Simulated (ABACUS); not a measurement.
# Geometry relaxation of Cr (part 1 of 4)

The run: geometry relaxation of Cr (Im-3m, 1 atom in the cell). Method and program: Kohn-Sham DFT of a periodic cell, WC, SPMS ONCV 1.0 PBE, spin-polarised (ABACUS 3.10.1).

The structure derives from a Materials Project entry.

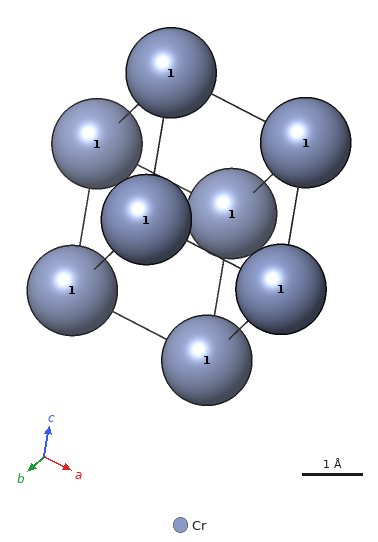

Fig. 1: The input geometry (spheres-only view of the cell of the calculation, seen at an oblique angle; atoms are numbered from 1 in the order of the input).

## Results in brief

```json
{"quantity": "outcome", "value": "converged"}
{"quantity": "space group (tolerance 0.01 Å)", "value": "Im-3m (229)"}
{"quantity": "electrons treated", "value": "14"}
{"quantity": "free energy", "value": "−2343.3842 eV"}
{"quantity": "Fermi energy", "value": "22.521 eV"}
{"quantity": "gap on the k-point mesh", "value": "none (metallic)"}
{"quantity": "net moment of the cell", "value": "0.00 μB"}
{"quantity": "integrated absolute moment", "value": "0.00 μB"}
{"quantity": "pressure", "value": "0.01 GPa"}
{"quantity": "final volume", "value": "10.44 Å³"}
{"quantity": "largest force (length of the vector) at the end", "value": "under 0.001 eV/Å"}
{"quantity": "final cell", "value": "a = 2.385 Å, b = 2.385 Å, c = 2.385 Å, α = 109.47°, β = 109.47°, γ = 109.47°"}
{"quantity": "hardware", "value": "4 threads of AMD EPYC (Zen 5), 16 GiB of memory available, shared host"}
{"quantity": "wall time", "value": "20 s (CPU time 79 s)"}
{"quantity": "peak memory", "value": "0.36 GiB"}
```

## Input
```python
"""ABACUS run from a structure file: ASE reads it, the script writes STRU, KPT and INPUT."""
import re
import subprocess
from ase.io import read
from ase.units import Bohr

atoms = read("POSCAR")
atoms = atoms[(-atoms.numbers).argsort(kind="stable")]  # ABACUS lists atoms element by element
pseudo = {'Cr': '24_Cr_14_1.7_2.1_pbe_n_v1.0.upf'}
orbital = {}
magmoms = [3.0]
kmesh = [10, 10, 10]
params = {
    'suffix': 'Cr',
    'calculation': 'cell-relax',
    'basis_type': 'pw',
    'pseudo_dir': './',
    'symmetry': 1,
    'dft_functional': 'wc',
    'ecutwfc': 95,
    'pseudo_rcut': 10,
    'nspin': 2,
    'nbands': 13,
    'ks_solver': 'dav',
    'smearing_method': 'fd',
    'smearing_sigma': 0.00367493,
    'scf_thr': 1e-08,
    'scf_nmax': 100,
    'mixing_type': 'broyden',
    'mixing_beta': 0.4,
    'cal_force': 1,
    'cal_stress': 1,
    'relax_nmax': 60,
    'force_thr_ev': 0.02,
    'relax_method': 'cg',
    'out_stru': 1,
    'stress_thr': 0.5,
    'kpar': 4,
}

symbols = atoms.get_chemical_symbols()
elements = list(dict.fromkeys(symbols))
lines = ["ATOMIC_SPECIES"] + [f"{e} {atoms.get_masses()[symbols.index(e)]:.4f} {pseudo[e]}" for e in elements]
if orbital:
    lines += ["", "NUMERICAL_ORBITAL"] + [orbital[e] for e in elements]
lines += ["", "LATTICE_CONSTANT", f"{1 / Bohr:.10f}", "", "LATTICE_VECTORS"]
lines += [" ".join(f"{x:.10f}" for x in v) for v in atoms.cell]
lines += ["", "ATOMIC_POSITIONS", "Direct"]
for e in elements:
    lines += ["", e, "0.0", str(symbols.count(e))]
    for i, p in enumerate(atoms.get_scaled_positions(wrap=False)):
        if symbols[i] == e:
            mag = "" if magmoms is None else " mag " + " ".join(str(x) for x in (magmoms[i] if isinstance(magmoms[i], list) else [magmoms[i]]))
            lines.append(" ".join(f"{x:.10f}" for x in p) + " 1 1 1" + mag)
open("STRU", "w").write("\n".join(lines) + "\n")
open("KPT", "w").write("K_POINTS\n0\nGamma\n%d %d %d 0 0 0\n" % tuple(kmesh))
open("INPUT", "w").write("INPUT_PARAMETERS\n" + "".join(f"{k:<20s}{v}\n" for k, v in params.items()))

done = subprocess.run(['mpirun', '-np', '4', 'abacus'])
if done.returncode:
    raise SystemExit(done.returncode)
log = open("OUT.Cr/running_cell-relax.log").read()
print("final energy (eV):", re.findall(r"FINAL_ETOT_IS (\S+)", log))
```

## File POSCAR
```
Cr
1.0
   -1.4844496776      1.4844496776      1.4844496776
    1.4844496776     -1.4844496776      1.4844496776
    1.4844496776      1.4844496776     -1.4844496776
Cr
1
Direct
    0.0000000000      0.0000000000      0.0000000000
```

## File INPUT
```
INPUT_PARAMETERS
suffix              Cr
calculation         cell-relax
basis_type          pw
pseudo_dir          ./
symmetry            1
dft_functional      wc
ecutwfc             95
pseudo_rcut         10
nspin               2
nbands              13
ks_solver           dav
smearing_method     fd
smearing_sigma      0.00367493
scf_thr             1e-08
scf_nmax            100
mixing_type         broyden
mixing_beta         0.4
cal_force           1
cal_stress          1
relax_nmax          60
force_thr_ev        0.02
relax_method        cg
out_stru            1
stress_thr          0.5
kpar                4
```

## File STRU
```
ATOMIC_SPECIES
Cr 51.9961 24_Cr_14_1.7_2.1_pbe_n_v1.0.upf

LATTICE_CONSTANT
1.8897261258

LATTICE_VECTORS
-1.4844496776 1.4844496776 1.4844496776
1.4844496776 -1.4844496776 1.4844496776
1.4844496776 1.4844496776 -1.4844496776

ATOMIC_POSITIONS
Direct

Cr
0.0
1
-0.0000000000 0.0000000000 0.0000000000 1 1 1 mag 3.0
```

## File KPT
```
K_POINTS
0
Gamma
10 10 10 0 0 0
```

Launched with:
```bash
OMP_NUM_THREADS=1 python run_abacus.py > log
```

## The program's output
```
ABACUS v3.10.1

               Atomic-orbital Based Ab-initio Computation at UStc

 ------------------------------------------------------------------------------------

 READING GENERAL INFORMATION
                           global_out_dir = OUT.Cr/
                           global_in_card = INPUT
                               pseudo_dir = ./
                              orbital_dir =
                                    DSIZE = 4
                                    GSIZE = 1

 READING UNITCELL INFORMATION
                                    ntype = 1
                  lattice constant (Bohr) = 1.88973
              lattice constant (Angstrom) = 1

 READING ATOM TYPE 1
                               atom label = Cr
                      L=0, number of zeta = 1
                      L=1, number of zeta = 1
                      L=2, number of zeta = 1
             number of atom for this type = 1
               magnetization of element 1 = 3

                        TOTAL ATOM NUMBER = 1
DIRECT COORDINATES
    atom                   x                   y                   z     mag                  vx                  vy                  vz
taud_Cr1            0.0000000000        0.0000000000        0.0000000000  3.0000        0.0000000000        0.0000000000        0.0000000000

                          Volume (Bohr^3) = 88.2984
                             Volume (A^3) = 13.0845

 Lattice vectors: (Cartesian coordinate: in unit of a_0)
             -1.48445            +1.48445            +1.48445
             +1.48445            -1.48445            +1.48445
             +1.48445            +1.48445            -1.48445
 Reciprocal vectors: (Cartesian coordinate: in unit of 2 pi/a_0)
                   +0           +0.336825           +0.336825
            +0.336825                  +0           +0.336825
            +0.336825           +0.336825                  +0
 The esolver type has been set to : ksdft_pw

                PAO radial cut off (Bohr) = 10

 Read in pseudopotential file is 24_Cr_14_1.7_2.1_pbe_n_v1.0.upf
                     pseudopotential type = NC
          exchange-correlation functional = PBE
                 nonlocal core correction = 1
                        valence electrons = 14
                                     lmax = 2
                           number of zeta = 4
                     number of projectors = 6
                           L of projector = 0
                           L of projector = 0
                           L of projector = 1
                           L of projector = 1
                           L of projector = 2
                           L of projector = 2
 XC functional updated to : wc
          exchange-correlation functional = WC
     initial pseudo atomic orbital number = 10
 The readin total magnetization is 3

 SETUP THE ELECTRONS NUMBER
            electron number of element Cr = 14
      total electron number of element Cr = 14
            AUTOSET number of electrons:  = 14
                           occupied bands = 7
                                   NBANDS = 13
                                   NLOCAL = 9

%%%%%%%%%%%%%%%%%%%%%%%%%%%%%%%%%%%%%%%%%%%%%%%%%%%%%%%%%%%%%%%%%%%%%%%%%%%%%%%%%%%%%%%%%%%%%%%%%%%%%%%%%%
 Warning: the number of valence electrons in pseudopotential > 6 for Cr: [Ar] 3d5 4s1
 Pseudopotentials with additional electrons can yield (more) accurate outcomes, but may be less efficient.
 If you're confident that your chosen pseudopotential is appropriate, you can safely ignore this warning.
%%%%%%%%%%%%%%%%%%%%%%%%%%%%%%%%%%%%%%%%%%%%%%%%%%%%%%%%%%%%%%%%%%%%%%%%%%%%%%%%%%%%%%%%%%%%%%%%%%%%%%%%%%

 SETUP THE PLANE WAVE BASIS
 energy cutoff for charge/potential (unit:Ry) = 380
            fft grid for charge/potential = [ 32, 32, 32 ]
                        fft grid division = [ 1, 1, 1 ]
        big fft grid for charge/potential = [ 32, 32, 32 ]
                                     nbxx = 32768
                                     nrxx = 32768

 SETUP PLANE WAVES FOR CHARGE/POTENTIAL
                    number of plane waves = 11033
                         number of sticks = 673

 PARALLEL PW FOR CHARGE/POTENTIAL
     PROC   COLUMNS(POT)             PW
        1            673          11033
 --------------- sum -------------------
        1            673          11033
                            number of |g| = 141
                                  max |g| = 34.2623
                                  min |g| = 0

----------- Double Check Mixing Parameters Begin ------------
mixing_type: broyden
mixing_beta: 0.4
mixing_gg0: 1
mixing_gg0_min: 0.1
mixing_beta_mag: 1.6
mixing_gg0_mag: 0
mixing_ndim: 8
----------- Double Check Mixing Parameters End ------------

 LATTICE VECTORS: (CARTESIAN COORDINATE: IN UNIT OF A0)
             -1.48445            +1.48445            +1.48445
             +1.48445            -1.48445            +1.48445
             +1.48445            +1.48445            -1.48445
                       right hand lattice = 1
                                   NORM_A = 2.57114
                                   NORM_B = 2.57114
                                   NORM_C = 2.57114
                           ALPHA (DEGREE) = 109.471
                           BETA  (DEGREE) = 109.471
                           GAMMA (DEGREE) = 109.471

 The lattice vectors have been changed (STRU_SIMPLE.cif)

(for optimal symmetric configuration:)
                             BRAVAIS TYPE = 2
                     BRAVAIS LATTICE NAME = 02. Cubic I (body-centered)
                                    ibrav = 2
                                    IBRAV = 2
                                  BRAVAIS = BODY CENTERED CUBIC
                       LATTICE CONSTANT A = 2.9689
Original cell was already a primitive cell.
                        ROTATION MATRICES = 48
              PURE POINT GROUP OPERATIONS = 48
                   SPACE GROUP OPERATIONS = 48
                              POINT GROUP = O_h
               POINT GROUP IN SPACE GROUP = O_h

 SETUP K-POINTS
                                    nspin = 2
                   Input type of k points = Monkhorst-Pack(Gamma)
                                   nkstot = 1000
                       right hand lattice = 1
(for reciprocal lattice: )
                             BRAVAIS TYPE = 3
                     BRAVAIS LATTICE NAME = 03. Cubic F (face-centered)
                                    ibrav = 3
                       right hand lattice = 1
(for k-lattice: )
                             BRAVAIS TYPE = 3
                     BRAVAIS LATTICE NAME = 03. Cubic F (face-centered)
                                    ibrav = 3
                       right hand lattice = 1
                        ROTATION MATRICES = 48
                               nkstot_ibz = 47
K-POINTS REDUCTION ACCORDING TO SYMMETRY
     IBZ    DIRECT_X    DIRECT_Y    DIRECT_Z  WEIGHT  ibz2bz
       1  0.00000000  0.00000000  0.00000000  0.0010       0
       2 -0.10000000  0.10000000  0.00000000  0.0120       1
       3 -0.20000000  0.20000000  0.00000000  0.0120       2
       4 -0.30000000  0.30000000  0.00000000  0.0120       3
       5 -0.40000000  0.40000000  0.00000000  0.0120       4
       6  0.50000000  0.50000000  0.00000000  0.0060       5
       7  0.10000000  0.10000000 -0.20000000  0.0240      11
       8 -0.10000000 -0.20000000  0.30000000  0.0480      12
       9 -0.40000000  0.30000000  0.10000000  0.0480      13
      10  0.50000000  0.40000000  0.10000000  0.0480      14
      11 -0.20000000 -0.20000000  0.40000000  0.0240      22
      12  0.50000000  0.30000000  0.20000000  0.0480      23
      13  0.40000000  0.40000000  0.20000000  0.0240      24
      14  0.40000000  0.30000000  0.30000000  0.0240      33
      15 -0.10000000 -0.10000000  0.30000000  0.0080     111
      16 -0.10000000 -0.20000000  0.40000000  0.0240     112
      17  0.50000000  0.30000000  0.10000000  0.0240     113
      18  0.40000000  0.40000000  0.10000000  0.0120     114
      19 -0.10000000  0.10000000  0.10000000  0.0060     119
      20  0.50000000  0.20000000  0.20000000  0.0240     122
      21  0.40000000  0.30000000  0.20000000  0.0480     123
      22 -0.20000000  0.20000000  0.10000000  0.0240     128
      23  0.30000000  0.30000000  0.30000000  0.0080     133
      24 -0.30000000  0.30000000  0.10000000  0.0240     137
      25 -0.30000000  0.20000000  0.20000000  0.0240     138
      26 -0.40000000  0.40000000  0.10000000  0.0240     146
      27 -0.40000000  0.30000000  0.20000000  0.0480     147
      28  0.50000000  0.50000000  0.10000000  0.0120     155
      29  0.50000000  0.40000000  0.20000000  0.0480     156
      30  0.50000000  0.30000000  0.30000000  0.0240     157
[... 17 further k points ...]

                               nkstot now = 47
[... K-POINTS DIRECT COORDINATES: 47 rows ...]

           k-point number in this process = 12
       minimum distributed K point number = 11
[... stars of the k points ...]
                             nks(nspin=2) = 24
                          nkstot(nspin=2) = 94

[... K-POINTS CARTESIAN COORDINATES: 24 rows ...]

[... K-POINTS DIRECT COORDINATES: 24 rows ...]

 SETUP PLANE WAVES FOR WAVE FUNCTIONS
     energy cutoff for wavefunc (unit:Ry) = 95
              fft grid for wave functions = [ 32, 32, 32 ]
                    number of plane waves = 2093
                         number of sticks = 219

 PARALLEL PW FOR WAVE FUNCTIONS
     PROC   COLUMNS(POT)             PW
        1            219           2093
 --------------- sum -------------------
        1            219           2093

 SETUP NONLOCAL PSEUDOPOTENTIALS IN PLANE WAVE BASIS
 Cr non-local projectors:
 projector 1 L=0
 projector 2 L=0
 projector 3 L=1
 projector 4 L=1
 projector 5 L=2
 projector 6 L=2
      TOTAL NUMBER OF NONLOCAL PROJECTORS = 18

 Init Non-Local PseudoPotential table :
 Init Non-Local-Pseudopotential done.

                                     npwx = 1409

 Make real space PAO into reciprocal space.
       max mesh points in Pseudopotential = 1001
     dq(describe PAO in reciprocal space) = 0.01
                                    max q = 1957

 number of pseudo atomic orbitals for Cr is 4
WARNING: norm of atomic wavefunction # 3 of atomic type Cr is 0.999954, renormalized
WARNING: norm of atomic wavefunction # 4 of atomic type Cr is 0.999517, renormalized

 -------------------------------------------
 STEP OF RELAXATION : 1
 -------------------------------------------
                                 init_chg = atomic

 PW ALGORITHM --------------- ION=   1  ELEC=   1--------------------------------
          total magnetism (Bohr mag/cell) = 0.825787
       absolute magnetism (Bohr mag/cell) = 0.843444
                        nelec for spin up = 7.41289
                      nelec for spin down = 6.58711

 Density error is 0.674193172755
                          Error Threshold = 0.01
----------------------------------------------------------
     Energy           Rydberg                 eV
----------------------------------------------------------
 E_KohnSham     -172.0623845530      -2341.0288413878
 E_Harris       -179.4884420411      -2442.0655369020
 E_Fermi        1.4413102070         19.6100314011
----------------------------------------------------------

 PW ALGORITHM --------------- ION=   1  ELEC=   2--------------------------------
          total magnetism (Bohr mag/cell) = -0.101875976814
       absolute magnetism (Bohr mag/cell) = 0.110240092136
                        nelec for spin up = 6.94906201159
                      nelec for spin down = 7.05093798841

 Density error is 0.0235549034342
                          Error Threshold = 0.00481566551968
----------------------------------------------------------
     Energy           Rydberg                 eV
----------------------------------------------------------
 E_KohnSham     -172.1941701268      -2342.8218761054
 E_Harris       -173.0860302210      -2354.9562552063
 E_Fermi        1.2946627066         17.6147897974
----------------------------------------------------------

 PW ALGORITHM --------------- ION=   1  ELEC=   3--------------------------------
          total magnetism (Bohr mag/cell) = 0.017646423913
       absolute magnetism (Bohr mag/cell) = 0.0328428248113
                        nelec for spin up = 7.00882321196
                      nelec for spin down = 6.99117678804

 Density error is 0.00454913757603
                          Error Threshold = 0.000168249310244
----------------------------------------------------------
     Energy           Rydberg                 eV
----------------------------------------------------------
 E_KohnSham     -172.1989439075      -2342.8868267249
 E_Harris       -172.1439789097      -2342.1389895636
 E_Fermi        1.2732756105         17.3238034267
----------------------------------------------------------

 PW ALGORITHM --------------- ION=   1  ELEC=   4--------------------------------
          total magnetism (Bohr mag/cell) = 0.00188556541735
       absolute magnetism (Bohr mag/cell) = 0.00630211821913
                        nelec for spin up = 7.00094278271
                      nelec for spin down = 6.99905721729

 Density error is 0.00111821481623
                          Error Threshold = 3.24938398288e-05
----------------------------------------------------------
     Energy           Rydberg                 eV
----------------------------------------------------------
 E_KohnSham     -172.1986623344      -2342.8829957259
 E_Harris       -172.1878164277      -2342.7354295943
 E_Fermi        1.2736889992         17.3294278695
----------------------------------------------------------

 PW ALGORITHM --------------- ION=   1  ELEC=   5--------------------------------
          total magnetism (Bohr mag/cell) = -0.00183825484935
       absolute magnetism (Bohr mag/cell) = 0.00474518547916
                        nelec for spin up = 6.99908087258
                      nelec for spin down = 7.00091912742

 Density error is 8.16476518443e-05
                          Error Threshold = 7.98724868732e-06
----------------------------------------------------------
     Energy           Rydberg                 eV
```
